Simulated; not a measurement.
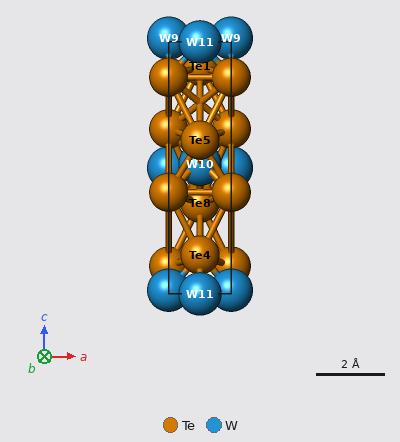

Figure 1. The structure as given in the input (ball-and-stick view of the cell of the calculation, along the b axis; atoms are numbered from 1 in the order of the input).

## WTe$_{2}$: field-gradient calculation

WTe$_{2}$ (12 atoms in the cell), computed with DFT, PBE, plane waves, PAW, no spin polarisation.

The structure derives from an entry of the Crystallography Open Database. Some settings of this run were made unusual or wrong on purpose. Figures and captions count atoms from 1; the log counts them from 0 in places.

Log
```
Te, W: output.efg is read without spin–orbit coupling, which moves field gradients at and beside such atoms by some per cent and up to a factor of two; PAW files take it under magnetization.noncollinear and magnetization.spin_orbit
Engine: dft, x86_64-unknown-linux-gnu
Pseudopotentials: kind: paw
Pseudopotential: Te, paw, valence charge 16, recommended cutoff 420 eV (normal), Te.paw
Pseudopotential: W, paw, valence charge 14, recommended cutoff 420 eV (normal), W.paw
Functional definition: PBE
  parameter kappa = 0.804
  parameter beta = 0.06672455060314922
  exchange = pbe_x(kappa = kappa, mu = beta*pi^2/3)
  correlation = pbe_c(beta = beta)
Crystal: 12 atoms, lattice volume = 45.790 Å³
Basis set: ecut = 420 eV, 901 PW (Γ), exchange–correlation on 30×48×100 points (8 copies of the dense FFT grid, shifted against one another)
Bands: 111, of which v1, the nominal top of the filled ones, is band 92 counted from 1 (91 counted from 0)
Symmetry: 4 space group operations
Space group: Pmn21 (ITA 31), of the structure as read, at distance tolerance 3.6e-5 Å
k-points: 56 of 252 (time reversal used)
Non-local potential: Te, projectors of the file, l = 0: 2, l = 1: 2, l = 2: 2, l = 3: 2
Non-local potential: W, projectors of the file, l = 0: 3, l = 1: 2, l = 2: 2, l = 3: 1
PAW form: soft (Blöchl's): semilocal exchange-correlation on the pseudo side does not see the compensation charge
PAW one-centre angular grid: Te, 590 points (default); XC on 64 Gauss nodes
PAW one-centre angular grid: W, 590 points (default); XC on 64 Gauss nodes
Initial density: superposition of atomic densities (neutral atoms: chi_scale 0, normalization atom), corrected by the library's trained network
Initial wavefunctions: pseudopotential atomic-orbital guess
Functional: x = pbe(κ = 0.804, μ = 0.2195149727645171), c = pbe(β = 0.06672455060314922)
SCF iter   1: F=—  HF=-103664.946319 eV  |F-HF|=—  |Δ(HF+E_count)|=         —  Δρ=5.21e0  dr2=2.34e4  ethr=1.77e-3  ⟨swp⟩=48.5  Hψ=125982  notcnv=0  defer=649
preconditioner: auto → LDOS  [metal: Δε(μ)=0.017 eV  Ē_g=32.070 eV  σ=0.050 eV  W_gap=0.09  n_scr=24 (ndim 8)  ℏωp=53.1 eV  f_vac=0.040  D(μ)=2.89/eV (n_scr^D=22)  β→1.0]
SCF iter   2: F=—  HF=-106088.716203 eV  |F-HF|=—  |Δ(HF+E_count)|=    2.42e3  Δρ=6.46e0  dr2=3.95e4  ethr=1.77e-3  ⟨swp⟩=46.0  Hψ=256654  notcnv=2202  defer=1011
SCF iter   3: F=—  HF=-96703.070412 eV  |F-HF|=—  |Δ(HF+E_count)|=    9.39e3  Δρ=2.36e0  dr2=3.77e3  ethr=1.77e-3  ⟨swp⟩=31.8  Hψ=127597  notcnv=5  defer=884
SCF iter   4: F=—  HF=-95684.760683 eV  |F-HF|=—  |Δ(HF+E_count)|=    1.02e3  Δρ=4.76e-1  dr2=1.32e2  ethr=1.77e-3  ⟨swp⟩=21.4  Hψ=63809  notcnv=0  defer=840
SCF iter   5: F=—  HF=-95654.964369 eV  |F-HF|=—  |Δ(HF+E_count)|=    2.98e1  Δρ=2.32e-1  dr2=3.47e1  ethr=1.77e-3  ⟨swp⟩=15.7  Hψ=33013  notcnv=0  defer=837
SCF iter   6: F=—  HF=-95646.847865 eV  |F-HF|=—  |Δ(HF+E_count)|=    8.12e0  Δρ=9.99e-2  dr2=7.40e0  ethr=1.77e-3  ⟨swp⟩=13.5  Hψ=21185  notcnv=0  defer=767
SCF iter   7: F=—  HF=-95645.047880 eV  |F-HF|=—  |Δ(HF+E_count)|=    1.80e0  Δρ=3.25e-2  dr2=3.32e-1  ethr=1.77e-3  ⟨swp⟩=12.4  Hψ=18282  notcnv=0  defer=717
SCF iter   8: F=—  HF=-95644.932259 eV  |F-HF|=—  |Δ(HF+E_count)|=   1.16e-1  Δρ=9.43e-3  dr2=4.19e-2  ethr=1.81e-4  ⟨swp⟩=12.5  Hψ=19664  notcnv=0  defer=684
SCF iter   9: F=—  HF=-95644.921706 eV  |F-HF|=—  |Δ(HF+E_count)|=   1.06e-2  Δρ=3.13e-3  dr2=4.08e-3  ethr=2.28e-5  ⟨swp⟩=8.8  Hψ=17923  notcnv=0  defer=603
SCF iter  10: F=—  HF=-95644.920198 eV  |F-HF|=—  |Δ(HF+E_count)|=   1.51e-3  Δρ=1.32e-3  dr2=3.77e-4  ethr=2.22e-6  ⟨swp⟩=8.6  Hψ=17738  notcnv=0  defer=578
SCF iter  11: F=—  HF=-95644.920108 eV  |F-HF|=—  |Δ(HF+E_count)|=   9.01e-5  Δρ=4.00e-4  dr2=3.56e-5  ethr=2.05e-7  ⟨swp⟩=10.3  Hψ=17185  notcnv=5  defer=570
SCF iter  12: F=—  HF=-95644.920098 eV  |F-HF|=—  |Δ(HF+E_count)|=   9.94e-6  Δρ=5.99e-5  dr2=7.49e-7  ethr=1.94e-8  ⟨swp⟩=9.8  Hψ=17262  notcnv=11  defer=565
SCF iter  13: F=-95644.920100 eV  HF=-95644.920100 eV  |F-HF|=2.33e-8  |Δ(HF+E_count)|=   1.28e-6  Δρ=8.79e-6  dr2=2.92e-8  ethr=5.43e-11  ⟨swp⟩=106.2  Hψ=142049  notcnv=0
SCF 1 converged in 13 iterations: F = -95644.920100 eV  dr2 = 2.92e-8
  Residual-converged pass: ⟨swp⟩=13.1  Hψ=14491  notcnv=0  max |occ|·‖R‖ = 4.7e-6 eV (tolerance 6.7e-6 eV)  dr2=2.92e-8  dr2_onsite=5.25e-9  max |Δocc| = 3.8e-7
  greatest PAW one-centre occupation: 1.446 electrons in one spin orbital (limit 2), on the Te atom at site 3 (counted from 0), in its partial waves of l = 3
```

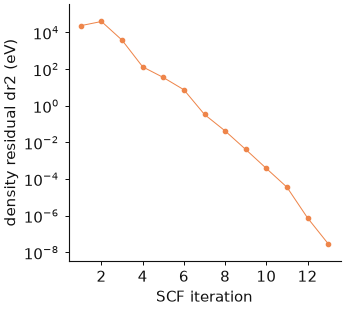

Figure 2. Convergence of the self-consistent field: density residual dr2 against the SCF iteration. The residual falls almost steadily, with no more than small rises.

```
SCF converged after 13 iterations
Free energy (F): -95644.920100 eV
Harris-Foulkes:  -95644.920100 eV  (|F-HF|=2.33e-8)
Internal energy: -95644.897744 eV  (E = F + TS)
E sigma→0 (E₀):  -95644.908922 eV
Entropy (-TS):   -0.022355 eV (-1.863 meV/atom)
Fermi energy:    97.904876 eV
--- Per-component energies (eV) ---
  E_band       = 10440.041490
  E_kinetic    = 5597.401306
  E_local      = 6135.907800  (includes V_loc(G=0)·N_el)
  E_nonlocal   = -1958.004441
  E_hartree    = 3635.160588
  E_xc         = -2514.735603
  E_vxc        = -2348.585205  (∫ρ·V_xc dr)
  E_paw        = -72182.984979  (= ΣΔE_a)
  E_vpaw       = -4256.989668  (= ΣTr[D̂ρ^β])
  E_aug_tail   = -0.002142  (compensation charges beyond the density's cutoff)
  E_ewald      = -34357.640273
  E_smearing   = -0.022355  (= −TS)
  E_closure    = 0.000000  (closes the sum)
  Σ components = -95644.920100   (vs F -95644.920100, Δ=0.00e0)
--- Forces (eV/Å), atoms counted from 1 ---
  atom   1  Te     0.00000000    24.10079416  -260.70729599
  atom   2  Te     0.00000000   -24.10079416  -260.70729599
  atom   3  Te     0.00000000   -10.94783694   419.14936194
  atom   4  Te     0.00000000    10.94783694   419.14936194
  atom   5  Te     0.00000000    20.86103464   262.29379400
  atom   6  Te     0.00000000   -20.86103464   262.29379400
  atom   7  Te    -0.00000000   -16.46419565  -420.99814580
  atom   8  Te     0.00000000    16.46419565  -420.99814580
  atom   9  W      0.00000000   131.10075936   -12.71958209
  atom  10  W      0.00000000  -131.10075936   -12.71958209
  atom  11  W      0.00000000  -132.47351522    12.98236721
  atom  12  W      0.00000000   132.47351522    12.98236721
  max |Σ_I F_I| component: 9.99e-4 eV/Å
--- Stress (GPa, compression-positive) ---
    11629.320054       0.000000       0.000000
        0.000000   11685.935771       0.000000
        0.000000       0.000000   11666.255053
  P = ⅓ Tr σ = 11660.5036 GPa (116605.036 kbar)
--- PAW observables at the nuclei: V_zz in 10²¹ V/m², potentials from the cell's mean, atoms counted from 1 ---
  atom   1  Te V_zz =   +36.143307   η = 0.0876   by run symmetry: allowed
            electrostatic potential = -8757.956774 V   contact ρ = none
  atom   2  Te V_zz =   +36.143307   η = 0.0876   by run symmetry: allowed
            electrostatic potential = -8757.956774 V   contact ρ = none
  atom   3  Te V_zz =   +21.736485   η = 0.8273   by run symmetry: allowed
            electrostatic potential = -8758.002760 V   contact ρ = none
  atom   4  Te V_zz =   +21.736485   η = 0.8273   by run symmetry: allowed
            electrostatic potential = -8758.002760 V   contact ρ = none
  atom   5  Te V_zz =   +37.593877   η = 0.2233   by run symmetry: allowed
            electrostatic potential = -8758.029023 V   contact ρ = none
  atom   6  Te V_zz =   +37.593877   η = 0.2233   by run symmetry: allowed
            electrostatic potential = -8758.029023 V   contact ρ = none
  atom   7  Te V_zz =   +21.623709   η = 0.8256   by run symmetry: allowed
            electrostatic potential = -8757.936360 V   contact ρ = none
  atom   8  Te V_zz =   +21.623709   η = 0.8256   by run symmetry: allowed
            electrostatic potential = -8757.936360 V   contact ρ = none
  atom   9  W  V_zz =   -54.908546   η = 0.6700   by run symmetry: allowed
            electrostatic potential = -14921.750329 V   contact ρ = none
  atom  10  W  V_zz =   -54.908546   η = 0.6700   by run symmetry: allowed
            electrostatic potential = -14921.750329 V   contact ρ = none
  atom  11  W  V_zz =   -56.433931   η = 0.6913   by run symmetry: allowed
            electrostatic potential = -14921.774828 V   contact ρ = none
  atom  12  W  V_zz =   -56.433931   η = 0.6913   by run symmetry: allowed
            electrostatic potential = -14921.774828 V   contact ρ = none
--- Band table (eV; the first three rows and the last of 56) ---
  k-point 0: bands = ["-8.5120", "-8.4898", "2.9232", "2.9386", "23.2055", "23.3211", "27.3014", "27.3034", "29.0194", "29.1222", "29.6320", "29.7103", "34.3673", "34.4745", "35.7321", "35.8306", "36.9004", "37.0635", "39.0997", "39.1575", "40.4035", "40.6867", "41.6596", "41.6602", "43.2827", "43.6149", "43.6941", "43.7915", "44.2442", "44.3597", "44.3995", "44.7182", "45.2339", "45.2542", "45.3902", "45.4425", "47.4817", "48.8582", "48.8980", "48.9577", "49.3271", "49.7118", "49.7529", "50.5421", "50.7954", "50.8371", "50.9073", "51.2973", "54.2591", "54.8636", "55.6703", "56.0504", "57.2185", "57.3306", "59.3444", "59.7821", "60.3881", "63.7371", "65.1967", "65.5624", "69.1825", "69.6495", "69.6809", "70.7608", "73.0322", "76.6141", "77.3667", "77.6486", "77.6510", "77.9226", "78.5359", "79.0521", "79.5562", "79.8929", "80.6664", "81.6054", "82.5692", "82.9751", "83.9697", "85.1306", "85.7948", "87.5550", "88.0227", "92.7350", "93.6427", "93.9468", "94.2162", "94.7822", "96.7117", "98.0099", "98.1125", "98.7020", "99.1762", "99.6483", "101.6973", "103.0776", "103.8623", "103.8758", "104.7584", "105.3529", "105.3989", "106.4454", "107.2644", "107.4773", "107.7030", "108.0059", "108.0372", "108.6393", "108.8646", "110.2998", "110.3535"]
  k-point 1: bands = ["-8.5065", "-8.4954", "2.9271", "2.9347", "23.2341", "23.2917", "27.3028", "27.3036", "29.0452", "29.0974", "29.6511", "29.6904", "34.3963", "34.4498", "35.7563", "35.8060", "36.9404", "37.0224", "39.1156", "39.1433", "40.4637", "40.5987", "41.6844", "41.6914", "43.3369", "43.4893", "43.7276", "43.7901", "44.3600", "44.3799", "44.3943", "44.6296", "45.1826", "45.2154", "45.4000", "45.4384", "47.9015", "48.6334", "48.8622", "48.9139", "49.3653", "49.7270", "49.7471", "49.8739", "50.8422", "50.8750", "51.1973", "51.3090", "54.7383", "55.0870", "55.4898", "55.6380", "57.2486", "57.3184", "59.4513", "59.6706", "61.1052", "62.7305", "65.2833", "65.4676", "69.2739", "69.4537", "70.0422", "70.5302", "74.4713", "76.5679", "77.4182", "77.5219", "77.5600", "77.7738", "78.0216", "78.1305", "80.0615", "80.0721", "80.7538", "81.6149", "81.8616", "82.3397", "84.0488", "84.6383", "87.6442", "87.8053", "88.7127", "91.6617", "92.9574", "93.4117", "94.9893", "95.6401", "96.8151", "97.2543", "98.2164", "98.4924", "99.2672", "99.4648", "102.3610", "103.4500", "103.6846", "103.9295", "105.3124", "105.5966", "105.6460", "106.4610", "106.4613", "107.5307", "107.7943", "107.9596", "108.0811", "108.0977", "108.8084", "109.0254", "109.8572"]
  k-point 2: bands = ["-8.4491", "-8.4291", "2.8234", "2.8372", "23.0078", "23.1114", "27.5221", "27.5329", "28.9355", "29.0264", "29.5854", "29.6533", "34.5912", "34.7072", "35.9729", "36.0569", "37.1135", "37.2240", "39.1218", "39.1932", "40.7797", "41.0217", "41.4654", "41.4794", "43.1220", "43.3636", "44.1961", "44.2233", "44.2904", "44.2908", "44.4810", "44.6944", "44.9770", "45.0427", "45.3810", "45.4099", "47.4083", "48.6647", "48.6891", "48.9616", "49.2419", "49.4318", "49.4770", "50.0468", "50.2343", "50.6511", "50.7592", "51.3326", "54.5033", "55.0213", "55.7404", "55.9182", "56.7169", "57.0201", "59.2775", "59.6939", "60.5661", "64.2148", "65.0023", "65.2803", "69.5226", "69.9216", "70.6825", "71.4743", "73.0247", "74.8979", "76.6664", "77.0846", "77.5585", "77.8472", "79.1296", "79.8000", "79.8758", "80.9899", "81.7446", "82.3393", "83.2503", "83.2657", "84.4041", "85.2091", "85.9057", "87.5041", "88.0633", "92.3049", "93.1220", "93.3669", "94.4396", "95.6887", "96.8268", "97.1553", "97.6285", "98.3601", "98.4226", "99.2832", "102.4835", "103.0900", "103.2084", "103.9060", "104.3090", "104.8012", "105.0943", "105.2867", "105.5826", "106.2863", "107.0006", "107.5950", "108.7750", "108.9616", "109.2188", "109.5911", "110.1580"]
  k-point 55: bands = ["-0.5221", "-0.5221", "-0.4684", "-0.4684", "19.7386", "19.7392", "19.7701", "19.7707", "27.7002", "27.7031", "27.7918", "27.7946", "32.3396", "32.3522", "32.4076", "32.4197", "38.6642", "38.6724", "38.7587", "38.7701", "40.3082", "40.3167", "40.4875", "40.4892", "45.6132", "45.7139", "45.8569", "45.9509", "47.5403", "47.5486", "47.8894", "47.9230", "48.3658", "48.3774", "48.7558", "48.7760", "50.0097", "50.0175", "50.1201", "50.1632", "50.3636", "50.4078", "50.6789", "50.6875", "51.5789", "51.6189", "51.7913", "51.8083", "55.9225", "55.9226", "56.3338", "56.3477", "58.2342", "58.2441", "58.4208", "58.4233", "67.6936", "67.7294", "67.9645", "68.0030", "71.6802", "71.7199", "71.8801", "71.9171", "75.6957", "75.8571", "76.1177", "76.3048", "80.7853", "80.9213", "81.0975", "81.3344", "82.6754", "82.7883", "83.1059", "83.2165", "84.9183", "85.1648", "85.4298", "85.9634", "88.1923", "88.6328", "89.1824", "89.4033", "95.5093", "95.6282", "96.0663", "96.1029", "98.0457", "98.3550", "99.0277", "99.1985", "99.7422", "100.2131", "100.4073", "100.7500", "101.2216", "101.5593", "102.2344", "102.5308", "103.0844", "103.2348", "103.5254", "103.8175", "104.7293", "105.2527", "105.7712", "106.2835", "107.5245", "107.9145", "108.4019"]
--- Löwdin populations: 12 sites ---
  site symbol       q [e]
     0     Te     13.6525
     1     Te     13.6525
     2     Te     13.8909
     3     Te     13.8909
     4     Te     13.6292
     5     Te     13.6292
     6     Te     13.8529
     7     Te     13.8529
     8      W     16.1308
     9      W     16.1308
    10      W     16.1358
    11      W     16.1358
  spilling = 0.051172 (of n_electrons = 184.000000)
```

This output came from the following input.

Input file
```yaml
crystal:
  lattice:
    - [1.85000279, 0.0, 0.0]
    - [0.0, 3.32428991, 0.0]
    - [0.0, 0.0, 7.44552039]
  atoms:
    - { symbol: Te, position: [0.5, 0.7059, 0.9035] }
    - { symbol: Te, position: [0.0, 0.2941, 0.4035] }
    - { symbol: Te, position: [0.0, 0.6441, 0.6551] }
    - { symbol: Te, position: [0.5, 0.3559, 0.1551] }
    - { symbol: Te, position: [0.5, 0.1483, 0.6107] }
    - { symbol: Te, position: [0.0, 0.8517, 0.1107] }
    - { symbol: Te, position: [0.0, 0.1998, 0.86] }
    - { symbol: Te, position: [0.5, 0.8002, 0.36] }
    - { symbol: W, position: [0.0, 0.4586, 0.0149] }
    - { symbol: W, position: [0.5, 0.5414, 0.5149] }
    - { symbol: W, position: [0.5, 0.0995, 0.0] }
    - { symbol: W, position: [0.0, 0.9005, 0.5] }
kpoints:
  mp_grid: { grid: [12, 7, 3] }
scf:
  occupations: { method: fermi_dirac, width: 0.05 }
  max_iter: 80
hamiltonian:
  xc: pbe
  pseudopotentials: { kind: paw, frozen_core: stored }
output:
  forces: true
  stress: true
  populations: true
  efg: {}
```

Launch command:
```bash
dft run input.yaml --threads 4 --pin off --max-ram 8192MiB --backend cpu --events-out ev --progress --plain --runs-dir out
```

What the run reported

- outcome: converged
- space group (tolerance 0.01 Å): Pmn2₁ (31)
- electrons treated: 184
- free energy: −95644.9201 eV
- Fermi energy: 97.905 eV
- pressure: 11660.50 GPa
- field gradient V_zz (10²¹ V/m²): Te 36.14, Te 36.14, Te 21.74, Te 21.74, Te 37.59, Te 37.59, Te 21.62, Te 21.62 (the first 8 of 12 sites)
- largest force (length of the vector), held atoms and coordinates included: 421.320 eV/Å
- hardware: 4 threads of Intel Xeon @ 2.50GHz (Skylake/Cascade Lake), 32 GiB of memory available, shared host
- wall time: 97 s (CPU time 6.2 min)
- peak memory: 0.73 GiB

What went wrong

This input holds a deliberate fault: a lattice far too small (`crystal.lattice`). The atoms are squeezed together and the pressure is enormous. The run converged all the same; its numbers are those of the faulty input and shouldn't be used. Warnings of the run: the field gradients leave out spin–orbit coupling.
